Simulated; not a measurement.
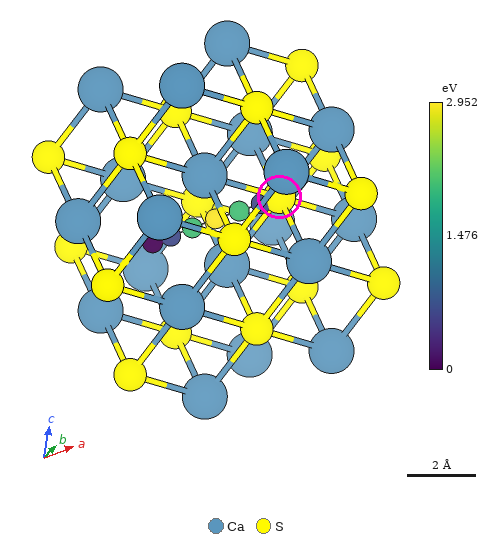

A nudged-elastic-band calculation for a defect cell of composition Ca8S7 with an S vacancy (15 atoms in the cell). Images are numbered from 0 (start) to 6 (end). The start is drawn whole; smaller spheres mark the moving atoms (S) in the later images, joined by lines and coloured by the energy of the image relative to the start. The picture is a ball-and-stick view of the atoms within 5.6 Å of the middle of the path, seen slightly off an axis. The moving atom is ringed, with any periodic copies. Bonds to atoms that aren't drawn are left out.

Theory: DFT, PAW plane waves, PBE.

The input:
```yaml
crystal:
  lattice:
    - [0.0, 5.636992, 5.636992]
    - [5.636992, 0.0, 5.636992]
    - [5.636992, 5.636992, 0.0]
  atoms:
    - { symbol: Ca, position: [-0.00083607, 0.0003195, 0.00211843] }
    - { symbol: S, position: [0.24869402, 0.25123442, 0.24964764] }
    - { symbol: Ca, position: [-0.00319314, 0.0002893, 0.49904849] }
    - { symbol: S, position: [0.24858884, 0.24760857, 0.75235509] }
    - { symbol: Ca, position: [0.00147255, 0.5059116, -0.00049344] }
    - { symbol: S, position: [0.24779798, 0.74715986, 0.24914593] }
    - { symbol: Ca, position: [0.00112607, 0.49680393, 0.50373017] }
    - { symbol: S, position: [0.25332321, 0.74613581, 0.75046135] }
    - { symbol: Ca, position: [0.49785225, -0.00029851, 0.00126843] }
    - { symbol: S, position: [0.7542963, 0.25481039, 0.24924478] }
    - { symbol: Ca, position: [0.49756663, 0.00100695, 0.50543045] }
    - { symbol: Ca, position: [0.49789109, 0.49617594, 0.00476432] }
    - { symbol: S, position: [0.75041634, 0.75024541, 0.25119125] }
    - { symbol: Ca, position: [0.49571222, 0.50587873, 0.49697888] }
    - { symbol: S, position: [0.74875927, 0.74970526, 0.75117562] }
kpoints:
  mp_grid: { grid: [2, 2, 2] }
magnetization:
  spin_polarized: false
scf:
  occupations: { method: fermi_dirac, width: 0.05 }
hamiltonian:
  pseudopotentials: { kind: paw }
  xc: pbe
basis:
  ecutwfc: 420
neb:
  images: 5
  relax_end_points: true
  climbing: true
  f_tol: 0.1
  max_iterations: 40
  order_check: false
  final_atoms:
    - { symbol: Ca, position: [-0.00083607, 0.0003195, 0.00211843] }
    - { symbol: S, position: [0.24869402, 0.25123442, 0.24964764] }
    - { symbol: Ca, position: [-0.00319314, 0.0002893, 0.49904849] }
    - { symbol: S, position: [-0.25295165, 0.2523894, 0.75647096] }
    - { symbol: Ca, position: [0.00147255, 0.5059116, -0.00049344] }
    - { symbol: S, position: [0.24779798, 0.74715986, 0.24914593] }
    - { symbol: Ca, position: [0.00112607, 0.49680393, 0.50373017] }
    - { symbol: S, position: [0.25332321, 0.74613581, 0.75046135] }
    - { symbol: Ca, position: [0.49785225, -0.00029851, 0.00126843] }
    - { symbol: S, position: [0.7542963, 0.25481039, 0.24924478] }
    - { symbol: Ca, position: [0.49756663, 0.00100695, 0.50543045] }
    - { symbol: Ca, position: [0.49789109, 0.49617594, 0.00476432] }
    - { symbol: S, position: [0.75041634, 0.75024541, 0.25119125] }
    - { symbol: Ca, position: [0.49571222, 0.50587873, 0.49697888] }
    - { symbol: S, position: [0.74875927, 0.74970526, 0.75117562] }
```

Run as
```bash
dft run input.yaml --threads 4 --pin off --max-ram 8192MiB --backend cpu --events-out ev --progress --plain --runs-dir out
```

Q: Describe the path and its energy.

A: It is a vacancy jump: a nearby atom moves into the empty site and leaves its own site empty. An S atom travels furthest, 3.98 Å from end to end, along −a, on a straight line. At the highest image its nearest neighbour (Ca) is 2.44 Å away, against 2.82 Å at the start, and the surrounding atoms stand up to 0.45 Å off the mean of their end positions. The two ends have the same energy, and the highest point, image 3, lies 2.95 eV above the start. The band converged in 10 iterations. The largest component of the band force went from 8.6 to 0.03 eV/Å. The climbing image converged on the top of the path. Its curvatures weren't checked. The force threshold of 0.1 eV/Å is loose, so the barrier is approximate.

Limits of the set-up: the k-point mesh may be coarse for a cell with partly filled bands; the periodic images lie only 8.0 Å apart, so the values are limited by the cell's size.

Run time: the run behind this (15 atoms in its input) took 2.2 min (wall time) on 4 threads of Intel Xeon Platinum 8488C (Sapphire Rapids), with a peak memory of 1.8 GiB. The host was shared with other jobs. The program was a development build.
